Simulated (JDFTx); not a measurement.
Geometry relaxation of AlN (part 2 of 2)

The same run, continued: AlN (4 atoms in the cell); Kohn-Sham DFT of a periodic cell, RPBE, PseudoDojo-SR-PBE-0.5-standard, no spin polarisation (JDFTx 1.7.0 (patched build)); cutoff 1142.88 eV, 10×10×6 k-mesh, fermi-dirac of 0.05 eV. The structure derives from an entry of the Crystallography Open Database.

Geometry of the input (Å; fractional positions):
```
3.1130  0.0000  0.0000
-1.5565  2.6959  0.0000
0.0000  0.0000  4.9810
Al 0.6667  0.3333  0.5000
Al 0.3333  0.6667  0.0000
N  0.6667  0.3333  0.8800
N  0.3333  0.6667  0.3800
```

The program's output, continued:
```
-------- Electronic minimization -----------
Will mix electronic density at each iteration.
	FillingsUpdate:  mu: +0.300000000  nElectrons: 16.000000
	FillingsUpdate:  mu: +0.300000000  nElectrons: 16.000000
SCF: Cycle:  0   F: -24.319019931569862   dF: -6.887e-05   |Residual|: 1.973e-03   |deigs|: 1.021e-04
	FillingsUpdate:  mu: +0.300000000  nElectrons: 16.000000
SCF: Cycle:  1   F: -24.319023703554336   dF: -3.772e-06   |Residual|: 3.921e-04   |deigs|: 2.335e-04
	FillingsUpdate:  mu: +0.300000000  nElectrons: 16.000000
SCF: Cycle:  2   F: -24.319023829379045   dF: -1.258e-07   |Residual|: 1.709e-04   |deigs|: 3.113e-05
	FillingsUpdate:  mu: +0.300000000  nElectrons: 16.000000
SCF: Cycle:  3   F: -24.319023849065871   dF: -1.969e-08   |Residual|: 4.223e-05   |deigs|: 2.723e-05
	FillingsUpdate:  mu: +0.300000000  nElectrons: 16.000000
SCF: Cycle:  4   F: -24.319023853161884   dF: -4.096e-09   |Residual|: 1.630e-05   |deigs|: 1.515e-05
	FillingsUpdate:  mu: +0.300000000  nElectrons: 16.000000
SCF: Cycle:  5   F: -24.319023854116299   dF: -9.544e-10   |Residual|: 7.551e-06   |deigs|: 1.339e-05
	FillingsUpdate:  mu: +0.300000000  nElectrons: 16.000000
SCF: Cycle:  6   F: -24.319023854409895   dF: -2.936e-10   |Residual|: 1.533e-06   |deigs|: 1.351e-05
SCF: Converged (|Delta E|<1.000000e-09 for 2 iters).

Setting wave functions to eigenvectors of Hamiltonian
# Lattice vectors:
R =
[      5.91909     -2.95954            0  ]
[            0      5.12608            0  ]
[            0            0      9.48536  ]
unit cell volume = 287.802

# Strain tensor in Cartesian coordinates:
[   0.00618268            0            0  ]
[            0   0.00618268            0  ]
[            0            0   0.00771694  ]

# Stress tensor in Cartesian coordinates [Eh/a0^3]:
[ -7.30387e-06            0            0  ]
[            0 -7.30387e-06            0  ]
[            0            0 -1.43195e-05  ]

# Ionic positions in lattice coordinates:
ion Al   0.666666666666667   0.333333333333333   0.499206886142176 1
ion Al   0.333333333333333   0.666666666666667  -0.000793113857824 1
ion N   0.666666666666667   0.333333333333333   0.880793113857824 1
ion N   0.333333333333333   0.666666666666667   0.380793113857824 1

# Forces in Cartesian coordinates:
force Al   0.000000000000000   0.000000000000000   0.000060137198270 1
force Al  -0.000000000000000  -0.000000000000000   0.000060137198270 1
force N   0.000000000000000   0.000000000000000  -0.000066804786825 1
force N  -0.000000000000000  -0.000000000000000  -0.000066804786825 1

# Energy components:
   Eewald =      -21.5990525855740785
       EH =        5.7560549251616608
     Eloc =      -16.2463793214088170
      Enl =       -1.3423107801566294
      Exc =       -8.4941183742899700
 Exc_core =        1.2835768902139817
       KE =       16.3232053916439739
-------------------------------------
     Etot =      -24.3190238544098776
       TS =        0.0000000000000186
-------------------------------------
        F =      -24.3190238544098953

LatticeMinimize: Iter:   3  F: -24.319023854409895  |grad|_K:  7.851e-04  alpha:  1.000e+00  linmin: -9.556e-01

#--- Lowdin population analysis ---
# oxidation-state Al +1.087 +1.087
# oxidation-state N -1.024 -1.024

-------- Electronic minimization -----------
Will mix electronic density at each iteration.
	FillingsUpdate:  mu: +0.300000000  nElectrons: 16.000000
	FillingsUpdate:  mu: +0.300000000  nElectrons: 16.000000
SCF: Cycle:  0   F: -24.319026174448453   dF: -4.584e-06   |Residual|: 4.315e-04   |deigs|: 1.403e-05
	FillingsUpdate:  mu: +0.300000000  nElectrons: 16.000000
SCF: Cycle:  1   F: -24.319026408038233   dF: -2.336e-07   |Residual|: 1.296e-04   |deigs|: 4.988e-05
	FillingsUpdate:  mu: +0.300000000  nElectrons: 16.000000
SCF: Cycle:  2   F: -24.319026429721237   dF: -2.168e-08   |Residual|: 4.844e-05   |deigs|: 1.748e-05
	FillingsUpdate:  mu: +0.300000000  nElectrons: 16.000000
SCF: Cycle:  3   F: -24.319026432700156   dF: -2.979e-09   |Residual|: 2.133e-05   |deigs|: 1.389e-05
	FillingsUpdate:  mu: +0.300000000  nElectrons: 16.000000
SCF: Cycle:  4   F: -24.319026433723497   dF: -1.023e-09   |Residual|: 7.045e-06   |deigs|: 1.221e-05
	FillingsUpdate:  mu: +0.300000000  nElectrons: 16.000000
SCF: Cycle:  5   F: -24.319026433944813   dF: -2.213e-10   |Residual|: 1.292e-06   |deigs|: 1.080e-05
	FillingsUpdate:  mu: +0.300000000  nElectrons: 16.000000
SCF: Cycle:  6   F: -24.319026434008759   dF: -6.395e-11   |Residual|: 8.493e-07   |deigs|: 8.471e-06
SCF: Converged (|Delta E|<1.000000e-09 for 2 iters).

Setting wave functions to eigenvectors of Hamiltonian
# Lattice vectors:
R =
[      5.92148     -2.96074            0  ]
[            0      5.12816            0  ]
[            0            0      9.49286  ]
unit cell volume = 288.263

# Strain tensor in Cartesian coordinates:
[   0.00659005            0            0  ]
[            0   0.00659005            0  ]
[            0            0   0.00851362  ]

# Stress tensor in Cartesian coordinates [Eh/a0^3]:
[  1.89112e-06            0            0  ]
[            0  1.89112e-06            0  ]
[            0            0 -2.03415e-06  ]

# Ionic positions in lattice coordinates:
ion Al   0.666666666666667   0.333333333333333   0.499237946461769 1
ion Al   0.333333333333333   0.666666666666667  -0.000762053538231 1
ion N   0.666666666666667   0.333333333333333   0.880762053538231 1
ion N   0.333333333333333   0.666666666666667   0.380762053538231 1

# Forces in Cartesian coordinates:
force Al  -0.000000000000000  -0.000000000000000   0.000078689160500 1
force Al  -0.000000000000000   0.000000000000000   0.000078689160500 1
force N   0.000000000000000   0.000000000000000  -0.000085155030189 1
force N  -0.000000000000000  -0.000000000000000  -0.000085155030189 1

# Energy components:
   Eewald =      -21.5875878177457388
       EH =        5.7590775733615400
     Eloc =      -16.2568634163871408
      Enl =       -1.3417849996220315
      Exc =       -8.4920767043781300
 Exc_core =        1.2835768526092648
       KE =       16.3166320781534857
-------------------------------------
     Etot =      -24.3190264340087445
       TS =        0.0000000000000131
-------------------------------------
        F =      -24.3190264340087587

LatticeMinimize: Iter:   4  F: -24.319026434008759  |grad|_K:  2.206e-04  alpha:  1.000e+00  linmin: -1.060e-01

#--- Lowdin population analysis ---
# oxidation-state Al +1.086 +1.086
# oxidation-state N -1.023 -1.023

-------- Electronic minimization -----------
Will mix electronic density at each iteration.
	FillingsUpdate:  mu: +0.300000000  nElectrons: 16.000000
	FillingsUpdate:  mu: +0.300000000  nElectrons: 16.000000
SCF: Cycle:  0   F: -24.319026607598033   dF: -2.357e-07   |Residual|: 8.590e-05   |deigs|: 7.670e-06
	FillingsUpdate:  mu: +0.300000000  nElectrons: 16.000000
SCF: Cycle:  1   F: -24.319026626683566   dF: -1.909e-08   |Residual|: 4.971e-05   |deigs|: 7.097e-06
	FillingsUpdate:  mu: +0.300000000  nElectrons: 16.000000
SCF: Cycle:  2   F: -24.319026629629633   dF: -2.946e-09   |Residual|: 1.532e-05   |deigs|: 6.889e-06
	FillingsUpdate:  mu: +0.300000000  nElectrons: 16.000000
SCF: Cycle:  3   F: -24.319026630202803   dF: -5.732e-10   |Residual|: 5.805e-06   |deigs|: 6.174e-06
	FillingsUpdate:  mu: +0.300000000  nElectrons: 16.000000
SCF: Cycle:  4   F: -24.319026630334790   dF: -1.320e-10   |Residual|: 2.123e-06   |deigs|: 5.259e-06
SCF: Converged (|Delta E|<1.000000e-09 for 2 iters).

Setting wave functions to eigenvectors of Hamiltonian
# Lattice vectors:
R =
[      5.92127     -2.96063            0  ]
[            0      5.12797            0  ]
[            0            0        9.495  ]
unit cell volume = 288.307

# Strain tensor in Cartesian coordinates:
[   0.00655341            0            0  ]
[            0   0.00655341            0  ]
[            0            0   0.00874023  ]

# Stress tensor in Cartesian coordinates [Eh/a0^3]:
[  2.13946e-06            0            0  ]
[            0  2.13946e-06            0  ]
[            0            0  1.16926e-07  ]

# Ionic positions in lattice coordinates:
ion Al   0.666666666666667   0.333333333333333   0.499273241509786 1
ion Al   0.333333333333333   0.666666666666667  -0.000726758490214 1
ion N   0.666666666666667   0.333333333333333   0.880726758490214 1
ion N   0.333333333333333   0.666666666666667   0.380726758490214 1

# Forces in Cartesian coordinates:
force Al   0.000000000000000  -0.000000000000000   0.000051148177188 1
force Al  -0.000000000000000  -0.000000000000000   0.000051148177188 1
force N  -0.000000000000000  -0.000000000000000  -0.000059664662493 1
force N   0.000000000000000  -0.000000000000000  -0.000059664662493 1

# Energy components:
   Eewald =      -21.5865299045451913
       EH =        5.7593137220678052
     Eloc =      -16.2578032569306323
      Enl =       -1.3417147694628857
      Exc =       -8.4918854877589176
 Exc_core =        1.2835768518279376
       KE =       16.3160162144671013
-------------------------------------
     Etot =      -24.3190266303347791
       TS =        0.0000000000000123
-------------------------------------
        F =      -24.3190266303347897

LatticeMinimize: Iter:   5  F: -24.319026630334790  |grad|_K:  1.732e-04  alpha:  1.000e+00  linmin: -1.789e-01

#--- Lowdin population analysis ---
# oxidation-state Al +1.086 +1.086
# oxidation-state N -1.023 -1.023

-------- Electronic minimization -----------
Will mix electronic density at each iteration.
	FillingsUpdate:  mu: +0.300000000  nElectrons: 16.000000
	FillingsUpdate:  mu: +0.300000000  nElectrons: 16.000000
SCF: Cycle:  0   F: -24.319026754249904   dF: -2.421e-07   |Residual|: 9.216e-05   |deigs|: 5.132e-06
	FillingsUpdate:  mu: +0.300000000  nElectrons: 16.000000
SCF: Cycle:  1   F: -24.319026775588366   dF: -2.134e-08   |Residual|: 4.713e-05   |deigs|: 7.790e-06
	FillingsUpdate:  mu: +0.300000000  nElectrons: 16.000000
SCF: Cycle:  2   F: -24.319026778369654   dF: -2.781e-09   |Residual|: 1.132e-05   |deigs|: 4.816e-06
	FillingsUpdate:  mu: +0.300000000  nElectrons: 16.000000
SCF: Cycle:  3   F: -24.319026778853225   dF: -4.836e-10   |Residual|: 4.870e-06   |deigs|: 4.690e-06
	FillingsUpdate:  mu: +0.300000000  nElectrons: 16.000000
SCF: Cycle:  4   F: -24.319026778985904   dF: -1.327e-10   |Residual|: 2.075e-06   |deigs|: 5.652e-06
SCF: Converged (|Delta E|<1.000000e-09 for 2 iters).

Setting wave functions to eigenvectors of Hamiltonian
# Lattice vectors:
R =
[      5.92044     -2.96022            0  ]
[            0      5.12725            0  ]
[            0            0      9.49594  ]
unit cell volume = 288.255

# Strain tensor in Cartesian coordinates:
[   0.00641195            0            0  ]
[            0   0.00641195            0  ]
[            0            0   0.00884104  ]

# Stress tensor in Cartesian coordinates [Eh/a0^3]:
[  3.08277e-07            0            0  ]
[            0  3.08277e-07            0  ]
[            0            0 -9.95242e-09  ]

# Ionic positions in lattice coordinates:
ion Al   0.666666666666667   0.333333333333333   0.499310410963443 1
ion Al   0.333333333333333   0.666666666666667  -0.000689589036557 1
ion N   0.666666666666667   0.333333333333333   0.880689589036557 1
ion N   0.333333333333333   0.666666666666667   0.380689589036557 1

# Forces in Cartesian coordinates:
force Al   0.000000000000000  -0.000000000000000   0.000012519437484 1
force Al  -0.000000000000000   0.000000000000000   0.000012519437484 1
force N   0.000000000000000  -0.000000000000000  -0.000021226354554 1
force N  -0.000000000000000  -0.000000000000000  -0.000021226354554 1

# Energy components:
   Eewald =      -21.5878662607881857
       EH =        5.7589068698567427
     Eloc =      -16.2565450794563695
      Enl =       -1.3417485032781962
      Exc =       -8.4921196241896375
 Exc_core =        1.2835768592804864
       KE =       16.3167689595892611
-------------------------------------
     Etot =      -24.3190267789858936
       TS =        0.0000000000000123
-------------------------------------
        F =      -24.3190267789859043

LatticeMinimize: Iter:   6  F: -24.319026778985904  |grad|_K:  3.881e-05  alpha:  1.000e+00  linmin: -5.084e-01
LatticeMinimize: Converged (|Delta F|<1.000000e-06 for 2 iters).

#--- Lowdin population analysis ---
# oxidation-state Al +1.086 +1.086
# oxidation-state N -1.023 -1.023

Dumping 'run.eigStats' ...
	eMin: -0.297045 at state 0 ( [ +0.000000 +0.000000 +0.000000 ] spin 0 )
	HOMO: +0.254865 at state 0 ( [ +0.000000 +0.000000 +0.000000 ] spin 0 )
	mu  : +0.300000
	LUMO: +0.405094 at state 0 ( [ +0.000000 +0.000000 +0.000000 ] spin 0 )
	eMax: +0.729734 at state 0 ( [ +0.000000 +0.000000 +0.000000 ] spin 0 )
	HOMO-LUMO gap: +0.150229
	Optical gap  : +0.150229 at state 0 ( [ +0.000000 +0.000000 +0.000000 ] spin 0 )
Done!
```

Trajectory as extended XYZ (Å, eV, eV/Å), 7 frames, from step=0 to step=6:
```
4
Lattice="3.1130 0.0000 0.0000 -1.5565 2.6959 0.0000 0.0000 0.0000 4.9810" Properties=species:S:1:pos:R:3:forces:R:3 step=0 energy=-661.74124
Al    1.5565    0.8986    2.4905    0.0000   0.0000  -0.1276
Al    0.0000    1.7973    0.0000    0.0000   0.0000  -0.1276
N     1.5565    0.8986    4.3833    0.0000   0.0000   0.1268
N     0.0000    1.7973    1.8928    0.0000   0.0000   0.1268
4
Lattice="3.1156 0.0000 0.0000 -1.5578 2.6982 0.0000 0.0000 0.0000 4.9870" Properties=species:S:1:pos:R:3:forces:R:3 step=1 energy=-661.74490
Al    1.5578    0.8994    2.4922    0.0000   0.0000  -0.0857
Al    0.0000    1.7988   -0.0013    0.0000   0.0000  -0.0857
N     1.5578    0.8994    4.3899    0.0000   0.0000   0.0856
N     0.0000    1.7988    1.8964    0.0000   0.0000   0.0856
4
Lattice="3.1258 0.0000 0.0000 -1.5629 2.7070 0.0000 0.0000 0.0000 5.0079" Properties=species:S:1:pos:R:3:forces:R:3 step=2 energy=-661.75280
Al    1.5629    0.9023    2.4998    0.0000   0.0000   0.0015
Al    0.0000    1.8047   -0.0041    0.0000   0.0000   0.0015
N     1.5629    0.9023    4.4110    0.0000   0.0000  -0.0017
N     0.0000    1.8047    1.9071    0.0000   0.0000  -0.0017
4
Lattice="3.1322 0.0000 0.0000 -1.5661 2.7126 0.0000 0.0000 0.0000 5.0194" Properties=species:S:1:pos:R:3:forces:R:3 step=3 energy=-661.75435
Al    1.5661    0.9042    2.5057    0.0000   0.0000   0.0031
Al    0.0000    1.8084   -0.0040    0.0000   0.0000   0.0031
N     1.5661    0.9042    4.4211    0.0000   0.0000  -0.0034
N     0.0000    1.8084    1.9114    0.0000   0.0000  -0.0034
4
Lattice="3.1335 0.0000 0.0000 -1.5668 2.7137 0.0000 0.0000 0.0000 5.0234" Properties=species:S:1:pos:R:3:forces:R:3 step=4 energy=-661.75442
Al    1.5668    0.9046    2.5079    0.0000   0.0000   0.0040
Al    0.0000    1.8091   -0.0038    0.0000   0.0000   0.0040
N     1.5668    0.9046    4.4244    0.0000   0.0000  -0.0044
N     0.0000    1.8091    1.9127    0.0000   0.0000  -0.0044
4
Lattice="3.1334 0.0000 0.0000 -1.5667 2.7136 0.0000 0.0000 0.0000 5.0245" Properties=species:S:1:pos:R:3:forces:R:3 step=5 energy=-661.75443
Al    1.5667    0.9045    2.5086    0.0000   0.0000   0.0026
Al    0.0000    1.8091   -0.0037    0.0000   0.0000   0.0026
N     1.5667    0.9045    4.4252    0.0000   0.0000  -0.0031
N     0.0000    1.8091    1.9130    0.0000   0.0000  -0.0031
4
Lattice="3.1330 0.0000 0.0000 -1.5665 2.7132 0.0000 0.0000 0.0000 5.0250" Properties=species:S:1:pos:R:3:forces:R:3 step=6 energy=-661.75443
Al    1.5665    0.9044    2.5091    0.0000   0.0000   0.0006
Al    0.0000    1.8088   -0.0035    0.0000   0.0000   0.0006
N     1.5665    0.9044    4.4255    0.0000   0.0000  -0.0011
N     0.0000    1.8088    1.9130    0.0000   0.0000  -0.0011
```

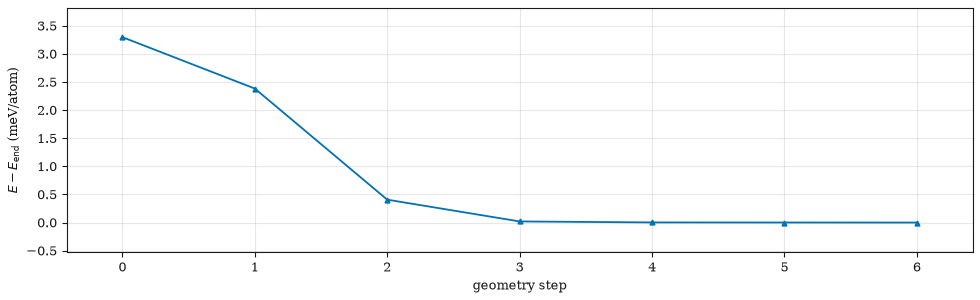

**Figure 1.** Progress of the relaxation, step by step (steps are counted from 0).

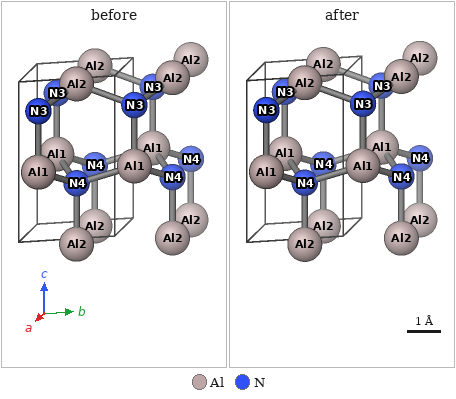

**Figure 2.** Before (left) and after (right) the relaxation, at one scale (ball-and-stick view of the cell of the calculation, repeated 2 × 2 × 1, seen slightly off an axis). The atoms keep their places relative to the cell (all moves are under 0.005 Å). The drawn cell changes as follows: a = b 3.113 → 3.133 Å (+0.6 %), c 4.981 → 5.025 Å (+0.9 %); the volume changes by +2.2 %. Among the contacts that change: Al1–N3 1.893 → 1.916 Å, Al1–N4 1.894 → 1.905 Å. The space group stays P6_3mc (No. 186). After 6 geometry steps the energy has fallen by 3.3 meV per atom. The largest force component goes from 0.13 to 0.0011 eV/Å. (Atoms are counted from 1 in the order of the input.)

Results in brief:

```tsv
quantity	value
outcome	converged
space group (tolerance 0.01 Å)	P6₃mc (186)
electrons treated	16
free energy	−661.7544 eV
gap on the k-point mesh	4.09 eV
pressure	−0.01 GPa
final volume	42.71 Å³
largest force (length of the vector) at the end	0.001 eV/Å
final cell	a = 3.133 Å, b = 3.133 Å, c = 5.025 Å, α = 90.00°, β = 90.00°, γ = 120.00°
```

Hardware: one thread of Arm Neoverse V1. The host was shared with other jobs.
